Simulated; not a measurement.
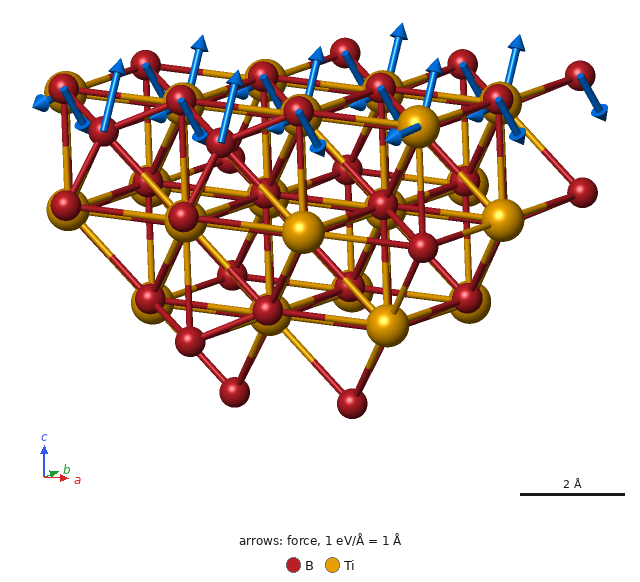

Starting geometry of a slab of composition TiB₂ (cut from the P6/mmm phase) with the computed forces as blue arrows. The picture is a ball-and-stick view of the atoms within 5.8 Å of the atom that moves most (axes of the cell of the calculation, outlined in the plane, without the vacuum), seen slightly off an axis.

Case: clean slab, lower planes held. The slab is the (1 0 1) face of TiB2. 24 atoms are held fixed.

Theory: DFT PBE+D3(BJ), scalar-relativistic, plane waves, PAW. (plane-wave cutoff 420 eV; k-point mesh 4 × 3 × 1; occupations gaussian; smearing width 0.1 eV; no spin polarisation; dipole correction; atoms relaxed in a fixed cell; force threshold 0.03 eV/Å; at most 70 steps)

Question: What follows when this structure is relaxed?

Answer: It isn't relaxed: the largest force vector, on B atoms, is 1.47 eV/Å. The atoms end up moving mostly along the starting forces (cosine between the two patterns 0.88). The energy falls by 0.702 eV per cell of the calculation in 4 geometry steps. The largest force component left free by the constraints goes from 1.4 to 0.014 eV/Å. The largest moves, 0.12 Å, are those of B atoms. Largest moves by element: B 0.12 Å, Ti 0.02 Å. The cell stays as it was. Near-neighbour distances that change, for instance: B–Ti 2.353 → 2.465 Å, B–Ti 2.353 → 2.258 Å, B–Ti 2.353 → 2.444 Å, B–B 1.734 → 1.813 Å. Among the angles between lasting bonds that change: B–B–Ti 137.5° → 145.3°, Ti–B–B 68.4° → 73.6°, B–B–B 120.0° → 124.3°. Cost: 2.9 min on 4 threads of Intel(R) Xeon(R) Platinum 8488C (Sapphire Rapids), on a shared host, peak memory 4.4 GiB.
